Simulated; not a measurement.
System: O on a slab of content WC.

Structure:
```xyz
8
Lattice="2.8984 0.0000 0.0000 -1.4492 3.7810 0.0000 0.0000 0.0000 22.9444" Properties=species:S:1:pos:R:3 pbc="T T T"
W     1.4492    1.6664    8.5000
C     0.0000    0.0536    8.8129
W     0.0000    3.3328   10.3773
C     1.4492    1.7200   10.6900
W    -0.0008    1.2173   12.2681
C    -0.0012    3.3690   12.5552
W     1.4482    2.8468   14.1097
C    -0.0006    1.3679   14.3896
```

Computed with an electronic-structure code: adsorption at several starting sites on a slab cut from the named crystal, one adsorbate a surface cell, the lower planes held, the adsorption energy counts from the clean slab and the free, spin-polarised adsorbate, negative where bound, plane waves with PAW datasets, Γ-centred k mesh. Level: PBEsol, no spin polarisation.

```json
{"setting": "crystal formula", "value": "WC"}
{"setting": "crystal space group number", "value": "187"}
{"setting": "Miller index h", "value": "1"}
{"setting": "Miller index k", "value": "0"}
{"setting": "Miller index l", "value": "1"}
{"setting": "top plane", "value": "C"}
{"setting": "bottom plane", "value": "W"}
{"setting": "planes", "value": "8"}
{"setting": "surface cell", "value": "(1, 1)"}
{"setting": "slab thickness as cut", "value": "5.94 Å"}
{"setting": "vacuum", "value": "17 Å"}
{"setting": "surface area", "value": "10.96 Å²"}
{"setting": "wave cutoff", "value": "420 eV"}
{"setting": "k mesh", "value": "11×8×1"}
{"setting": "occupations", "value": "Gaussian"}
{"setting": "smearing width", "value": "0.1 eV"}
{"setting": "boundary", "value": "dipole corrected"}
{"setting": "adsorbate", "value": "O"}
```

Sites are named by a rule of distances and placed in fractions of the cell vectors a and b; the slab's top layers relax too; key: 1 = top site at (0.18, 0.36); 2 = hollow site at (0.53, 0.06); 3 = bridge site at (0.03, 0.06).

What does the calculation give for the adsorption energy of each starting site?

The adsorbate slid sideways from no. 1 (by 0.8 Å) and no. 2 (by 0.5 Å). Among these starts the lowest is no. 3, at −6.417 eV; the next, no. 1, is 0.014 eV higher. In rising order: no. 3 (−6.417), no. 1 (−6.403), no. 2 (−5.711), in eV. The height over highest slab atom, in Å, is 0.988 for no. 1, 1.206 for no. 2 and 0.977 for no. 3. The lateral move, in Å, is 0.82 for no. 1, 0.52 for no. 2 and 0.35 for no. 3.

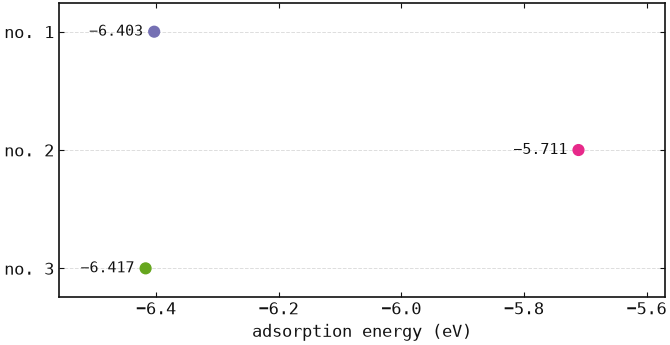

Note: k mesh lowers the symmetry; no spin polarisation, a magnetic state may lie lower; xc potential rough in thin density.

Cost: 4 timed runs behind this (PBEsol relaxation; inputs of 8 to 9 atoms) took 2.3 to 3.2 min of wall time each, on 2 threads of Arm Neoverse V2 or Intel Xeon 6975P-C (Granite Rapids). Launch command: `dft run input.yaml --threads 2 --pin off --max-ram 5120MiB --backend cpu --events-out ev --progress --plain --runs-dir out`. The hosts were shared, so the times are rough. The program was a development build.
